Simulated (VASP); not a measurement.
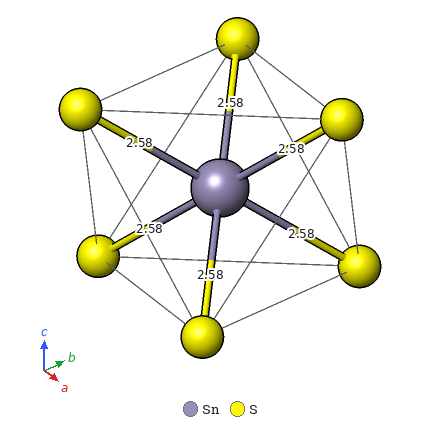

The SnS6 unit about Sn in SnS2. Source: a cell listed in the Materials Project, as set up for an electronic-structure calculation.

SnS2, space group P6_3mc (No. 186), a = 3.676 Å, b = 3.676 Å, c = 12.339 Å, α = 90.00°, β = 90.00°, γ = 120.00°

```tsv
site	Wyckoff	x	y	z
Sn	2b	0.6667	0.3333	0.1250
S1	2a	0.0000	0.0000	0.5066
S2	2b	0.3333	0.6667	0.2434
```

### Give the distortion indices.

It is closest to the octahedron.

```json
{"measure": "mean bond length", "value": "2.577 Å"}
{"measure": "bond-length distortion index (Baur)", "value": "0.000"}
{"measure": "effective coordination number (Hoppe)", "value": "6.00"}
{"measure": "shape measure against the octahedron", "value": "0.02"}
{"measure": "shape measure against the trigonal prism", "value": "16.63"}
{"measure": "centre off the ligands' centroid by", "value": "0.00 Å"}
{"measure": "polyhedral volume", "value": "22.80 Å³"}
{"measure": "quadratic elongation", "value": "1.000"}
{"measure": "bond-angle variance", "value": "1.1 deg²"}
```

The PBE single point behind this (6 atoms in its input) took 89 s (wall time) on one MPI rank of Intel Xeon Platinum 8488C (Sapphire Rapids). The command was `mpirun -np 1 vasp_std > vasp.out`. The host was shared, so the time is rough.
